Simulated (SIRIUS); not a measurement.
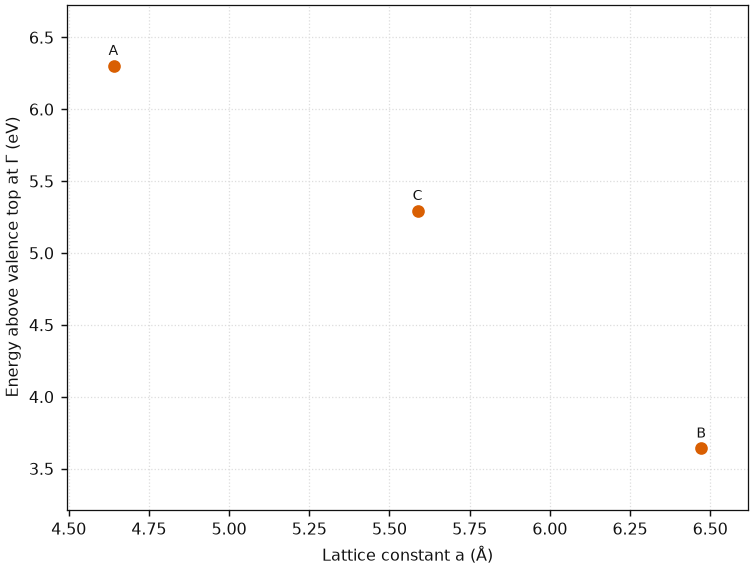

Lowest conduction level at Γ, counted from the valence-band top at Γ, for three rocksalt crystals against the lattice constant, each in its database cell. All by SIRIUS LAPW with PBE, without spin-orbit coupling, no moments; potentials: all-electron FP-LAPW; all-electron FP-LAPW (no relativity for the valence, core without relativity); all-electron FP-LAPW (ZORA valence).

Which letter is which compound? They are NaCl, NaI and NaF.

A is NaF; B is NaI; C is NaCl.

How does the value at Γ change from F to I?

NaF 6.30, NaCl 5.29 and NaI 3.64 eV: it falls at each step to the heavier element.

| compound | a (Å) | k mesh | Γ (eV) |
| --- | --- | --- | --- |
| NaF | 4.640 | 10×10×10 | 6.30 |
| NaCl | 5.588 | 8×8×8 | 5.29 |
| NaI | 6.473 | 7×7×7 | 3.64 |

LDA, GGA and most meta-GGA functionals understate gaps. NaCl: the cell is a database's computed one. NaI: spin-orbit coupling is left out, which matters for I. The cells aren't all at rest for this functional, so they lie at different pressures.

Wall time of the runs with 2 atoms in the input: PBE band structure (2 runs), 39 to 65 s each; PBE single point, 63 s. They ran on one thread of various Arm Neoverse and Intel Xeon processors. Each time covers all that its run computed. The hosts were shared, so the times are rough.
